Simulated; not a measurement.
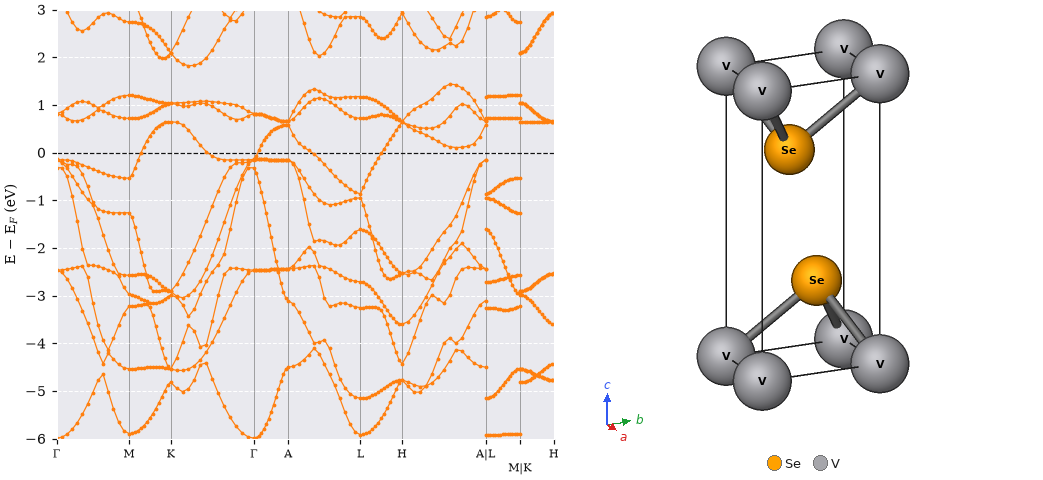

Band structure, beside the structure. Energies are counted from the Fermi level.

This input was run:

```yaml
crystal:
  lattice:
    - [3.355, 0.0, 0.0]
    - [-1.6775, 2.9055152297, 0.0]
    - [0.0, 0.0, 6.134]
  atoms:
    - { symbol: Se, position: [0.6666666667, 0.3333333333, 0.75] }
    - { symbol: Se, position: [0.3333333333, 0.6666666667, 0.25] }
    - { symbol: V, position: [0.0, 0.0, 0.0], spin: 2.0 }
hamiltonian:
  xc: lda
  pseudopotentials: { kind: paw }
magnetization:
  spin_polarized: true
kpoints:
  mp_grid: { grid: [9, 9, 5] }
  band_path:
    path:
      - [[0.0, 0.0, 0.0], [0.5, 0.0, 0.0], [0.3333333333, 0.3333333333, 0.0], [0.0, 0.0, 0.0], [0.0, 0.0, 0.5], [0.5, 0.0, 0.5], [0.3333333333, 0.3333333333, 0.5], [0.0, 0.0, 0.5]]
      - [[0.5, 0.0, 0.5], [0.5, 0.0, 0.0]]
      - [[0.3333333333, 0.3333333333, 0.0], [0.3333333333, 0.3333333333, 0.5]]
    npoints: 14
scf:
  occupations: { method: fermi_dirac, width: 0.05 }
  n_extra_bands: 7
output:
  forces: true
  stress: true
  eigenvalues: true
  fatbands: true
```

System: CdI2-type VSe₂, space group P-3m1, 3 atoms in the cell.

LDA, built-in PAW, collinear spin, ferromagnetic start that ends with little or no moment, no spin-orbit coupling, 9×9×5 k mesh, 420 eV cutoff, Fermi-Dirac smearing of 0.05 eV.

Is there a gap at the Fermi level?

Answer. A metal: 1 band crosses the Fermi level along this path.

Which levels at Γ lie nearest to the Fermi level?

Answer. At Γ the nearest levels lie 0.14 eV below and 0.82 eV above the Fermi level.

Spin-orbit coupling is left out, which matters for Se. The PAW data sets were made with another functional. The cell is at −5 GPa in this functional.

Time and hardware: the LDA band structure behind this (3 atoms in its input) took 7.8 s of wall time on 2 threads of Intel Xeon 6975P-C (Granite Rapids), with a peak memory of 0.5 GiB. Launch command: `dft run input.yaml --threads 2 --pin off --max-ram 5632MiB --backend cpu --events-out ev --progress --plain --runs-dir out`. The host was shared, and the program was a development build.
